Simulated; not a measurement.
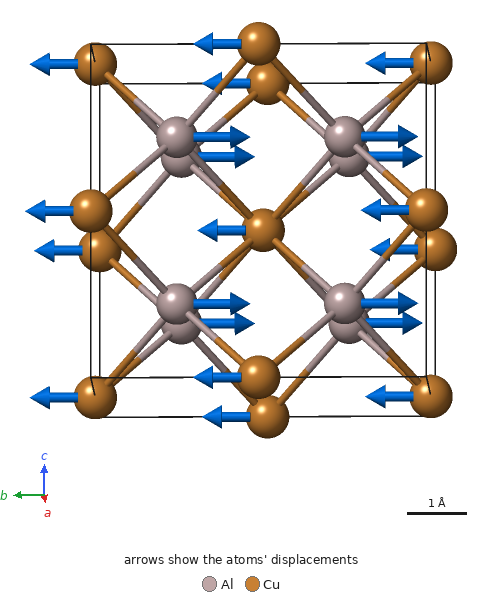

The lowest optical mode of solid Al$_{2}$Cu, space group Fm-3m (No. 225), at the zone centre. Displacements are drawn as blue arrows; their common scale and sign are arbitrary. The picture is a ball-and-stick view of the conventional cell (4 times the calculation's cell), seen from a free direction. Lengths and directions refer to the drawn axes.

All numbers below come from DFT PBEsol, scalar-relativistic, plane waves, PAW. Settings: plane-wave cutoff 420 eV; k-point mesh 14 × 14 × 14; occupations fermi dirac; smearing width 0.15 eV; no spin polarisation.

The frequencies depend somewhat on the k-mesh and the smearing.

Q: Is the structure stable against all modes at this point?

A: Yes: this softest mode has a real frequency, and so have all others here. That speaks for this wave vector alone: the rest of the zone isn't judged here. This is the T₁u mode (triply degenerate; one member of the set is drawn) at 7.95 THz, the lowest optical level, infrared-active by symmetry. The Al sublattice moves against the Cu sublattice, along b; the kinetic energy is shared as Al 54 %, Cu 46 %. In this calculation the crystal has no gap, so free carriers would screen its infrared response.

The PBEsol phonon run behind this took 59 s of wall time on one thread of Intel Xeon Platinum 8375C (Ice Lake), with a peak memory of 0.88 GiB. Command: `dft run input.yaml --threads 1 --pin off --max-ram 3072MiB --backend cpu --events-out ev --progress --plain --runs-dir out`. The host was shared, so the time is rough. The program was a development build.
